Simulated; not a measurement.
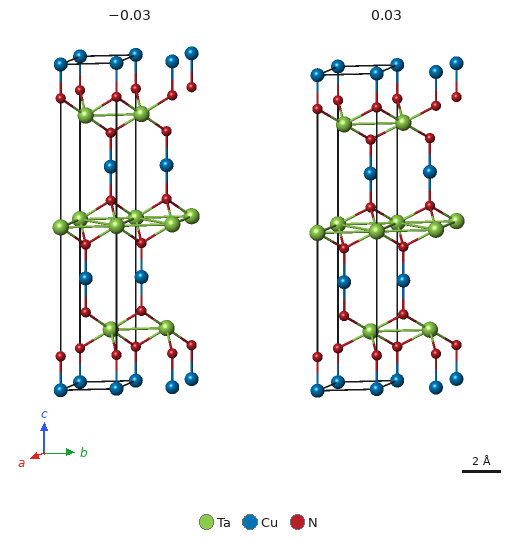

A crystal of TaCuN2 (set up in R-3m), under biaxial strain in the a–b plane (c and atoms relaxed), with energies (extrapolated to zero smearing) counted from the relaxed crystal, which is the row at zero. The picture shows the first and the last member. The picture is a ball-and-stick view of the cell of the calculation, repeated 1 × 2 × 1 with one cell outlined, seen slightly off an axis.

Computed with an electronic-structure code: DFT PBEsol, scalar-relativistic, plane waves, PAW. (plane-wave cutoff 420 eV; k-point mesh 12 × 12 × 2; occupations gaussian; smearing width 0.02 eV; no spin polarisation; force threshold 0.008 eV/Å)

```tsv
strain	energy (meV/atom)	a (Å)	c (Å)	band gap (eV)
−0.03	29.40	3.028	17.616	0.13
−0.02	?	?	?	?
−0.01	3.14	3.090	17.434	0.30
0.0	0.00	3.122	17.343	0.37
0.01	2.98	3.153	17.251	0.43
0.02	11.70	3.184	17.158	0.48
0.03	25.75	3.215	17.066	0.52
```

Question: One row is withheld. What does the calculation give there?

Answer: A parabola through three neighbouring rows (−0.03, −0.01, 0.0) gives, with Lagrange weights, (0.3333)(29.40) + (1.0000)(3.14) + (−0.3333)(0.00) = 12.94 meV/atom. The calculation gives 12.79 meV/atom (a = 3.059 Å, c = 17.525 Å). The estimate is 0.15 meV/atom too high. For the gap a parabola through the rows −0.03, −0.01, 0.0 gives 0.22 eV, and the calculation 0.22 eV (semilocal gaps, lower than measured ones as a rule). From the first member to the last: Ta–Ta 3.028 → 3.215 Å, N–Ta 2.067 → 2.116 Å.

The whole series:

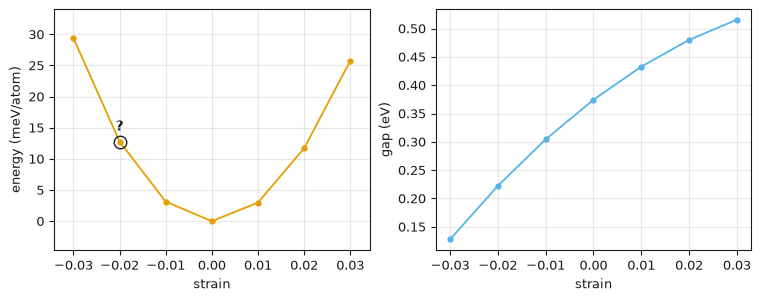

Whether another phase lies lower wasn't checked.

Wall-clock times with 12 atoms in the input, where recorded: PBEsol single point, 23 s; PBEsol cell relaxation (6 runs), 1.7 to 3.1 min each. They ran on one thread of Arm Neoverse V1. Launch command: `dft run input.yaml --threads 1 --pin off --max-ram 2560MiB --backend cpu --events-out ev --progress --plain --runs-dir out`. The times give a sense of scale, and aren't a controlled comparison. The hosts were shared with other jobs. The program was a development build.
